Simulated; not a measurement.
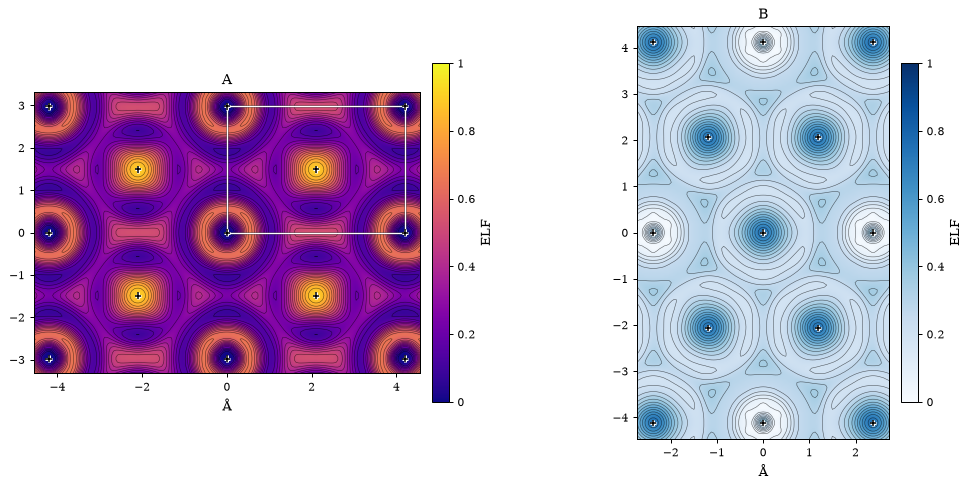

The ELF of 2 systems, each on a plane through atoms (crosses mark nuclei in the plane).

Computed with an electronic-structure code, DFT, PBE, PAW with the program's default frozen-core files, scalar-relativistic.

System 1: GaNi3, the (111) plane of the conventional cell. Space group Pm-3m; a cell that goes back to a database of computed crystals (as listed there, or changed since), not necessarily the ambient phase; computed pressure about 54 GPa in this cell; computed without spin polarisation.

```cif
data_structure
_symmetry_space_group_name_H-M 'P 1'
_symmetry_Int_Tables_number 1
_cell_length_a 3.3631
_cell_length_b 3.3631
_cell_length_c 3.3631
_cell_angle_alpha 90.000
_cell_angle_beta 90.000
_cell_angle_gamma 90.000
_cell_volume 38.04
loop_
_atom_site_label
_atom_site_type_symbol
_atom_site_fract_x
_atom_site_fract_y
_atom_site_fract_z
_atom_site_occupancy
Ga1 Ga 0.00000 0.00000 0.00000 1
Ni1 Ni 0.50000 0.00000 0.50000 1
Ni2 Ni 0.00000 0.50000 0.50000 1
Ni3 Ni 0.50000 0.50000 0.00000 1
```

System 2: TiFe, the (001) plane of the calculation cell. Space group Pm-3m; computed pressure about −4 GPa in this cell; the program warned that a starting moment wasn't kept; spin-polarised, but the moments vanished.

```xyz
4
Lattice="0.0000 2.9760 2.9760 2.9760 0.0000 0.0000 0.0000 2.9760 -2.9760" Properties=species:S:1:pos:R:3 pbc="T T T"
Ti    1.4880    1.4880    1.4880
Ti    1.4880    1.4880   -1.4880
Fe    0.0000    0.0000    0.0000
Fe    0.0000    2.9760    0.0000
```

Question: Match each panel to its system.

Answer: Panel A is system 2, TiFe: the plane holds Ti and Fe. Ti–Fe (2.58 Å): the ELF is about 0.25 at the midpoint (no shared electron pair shows on this line). Panel B is system 1, GaNi3: the plane holds Ga and Ni. Ga–Ni (2.38 Å): the ELF is about 0.30 at the midpoint (no shared electron pair shows on this line).

Timing: of two timed runs behind this (inputs of 4 atoms), the shorter took 3 s of wall time and the longer 15 s, on 2 threads of Arm Neoverse V1. Launch command: `dft run input.yaml --threads 2 --pin off --max-ram 6144MiB --backend cpu --events-out ev --progress --plain --runs-dir out`. The hosts were shared, so the times are rough. The program was a development build.
